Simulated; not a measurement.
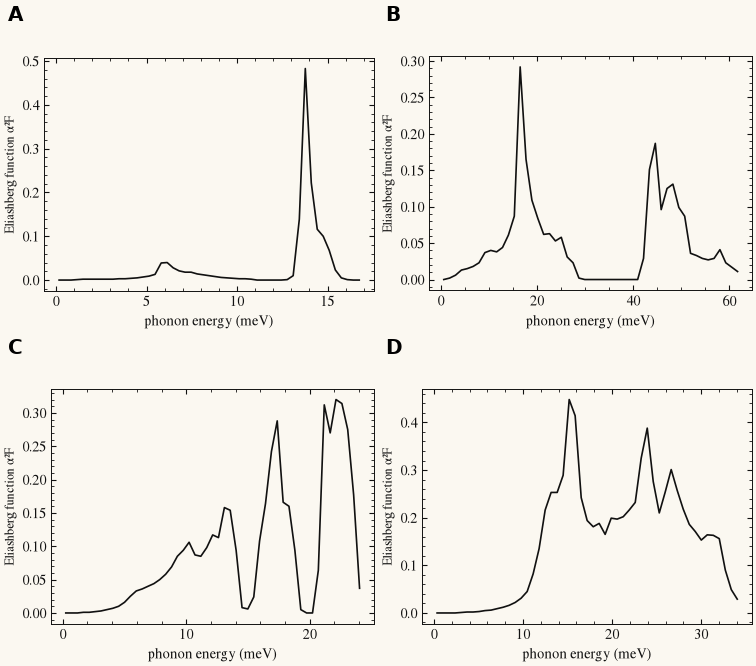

Each panel shows the Eliashberg function α²F against phonon energy for one of these solids: LaBi, Fm-3m (No. 225), 35.2 Å³/atom; NbIr, P4/mmm (No. 123), 15.6 Å³/atom; TePtSe, P3m1 (No. 156), 21.9 Å³/atom; Y₂C, R-3m (No. 166), 22.3 Å³/atom.

Calculation: plane-wave density functional theory, PAW datasets, Methfessel-Paxton smearing 0.2 eV: Eliashberg function alpha2F from a displaced supercell, averaged over each step of the axis. Level: PBEsol, no spin polarisation.

### Match the panels to the solids.

A is LaBi (Eliashberg function α²F from 0.000 to 0.483); B is Y₂C (Eliashberg function α²F from 0.000 to 0.292); C is TePtSe (Eliashberg function α²F from 0.000 to 0.320); D is NbIr (Eliashberg function α²F from 0.000 to 0.448).

For LaBi, limits of the calculation: no spin-orbit coupling, which matters for these elements; not converged in the fine mesh; small supercell, couplings not converged in it.

For NbIr, limits of the calculation: no spin-orbit coupling, which matters for these elements; not converged in the fine mesh; small supercell, couplings not converged in it.

For TePtSe, limits of the calculation: no spin-orbit coupling, which matters for these elements; not converged in the fine mesh; small supercell, couplings not converged in it.

For Y₂C, limits of the calculation: not converged in the fine mesh; small supercell, couplings not converged in it.

Time and hardware: 4 timed runs behind this (PBEsol phonon) needed 48 s to 5.7 min of wall time each, on 8 threads of various AMD EPYC and Intel Xeon processors. Launch command: `dft run input.yaml --threads 8 --pin off --max-ram 15360MiB --backend cpu --events-out ev --progress --plain --runs-dir out`. The hosts were shared, and the program was a development build.
